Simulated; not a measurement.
HfCo

The calculation's input:

```
crystal:
  lattice:
    - [3.164, 0.0, 0.0]
    - [0.0, 3.164, 0.0]
    - [0.0, 0.0, 3.164]
  atoms:
    - { symbol: Hf, position: [0.5364949601, 0.5364949601, 0.5364949601] }
    - { symbol: Co, position: [0.0, 0.0, 0.0] }
basis:
  ecutwfc: 420
kpoints:
  mp_grid: { grid: [16, 16, 16] }
hamiltonian:
  xc: pbesol
scf:
  occupations: { method: gaussian, width: 0.15 }
output:
  forces: true
  stress: true
  eigenvalues: true
  write_density: true
  write_potential: true
  elf: true
  volumetric_format: npy
```

Launched as:

```sh
dft run input.yaml --threads 1 --pin off --max-ram 2560MiB --backend cpu --events-out ev --progress --plain --runs-dir out
```

Below, planes, directions and counts refer to the conventional cell (a = 4.47 Å, b = 4.47 Å, c = 5.48 Å, α = 90.00°, β = 90.00°, γ = 120.00°).

Space group R3m; changed on purpose from its base cell (all Hf atoms moved -0.200 Å, as atom 1 towards its neighbour atom 2 (Co) at 2.740 A); not relaxed (largest force 0.7 eV/Å); computed pressure about −6 GPa in this cell; computed without spin polarisation.

All numbers below come from DFT PBEsol, scalar-relativistic, plane waves, PAW.

What can the converged valence pseudo-density and electron localisation function tell about the bonding?

Answer. Hf–Co (2.54 Å): ρ at the midpoint is about 0.38 e/Å³; the ELF is about 0.25 at the midpoint; no localised pair shows between them.

Metal or insulator at this level of theory?

Answer. It has no gap at the Fermi level at this level of theory.

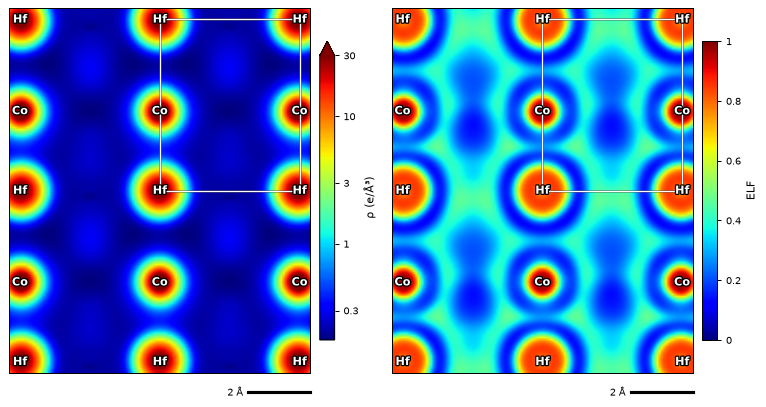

Computed valence pseudo-density and electron localisation function on the (010) plane of the conventional cell, in this order. 

The density is the valence pseudo-density of a PAW calculation; it isn't the true density close to the nuclei.

Time and hardware: the PBEsol single point behind this (2 atoms in its input) needed 52 s on one thread of Arm Neoverse V1, with a peak memory of 0.57 GiB. The host was shared, and the program was a development build.
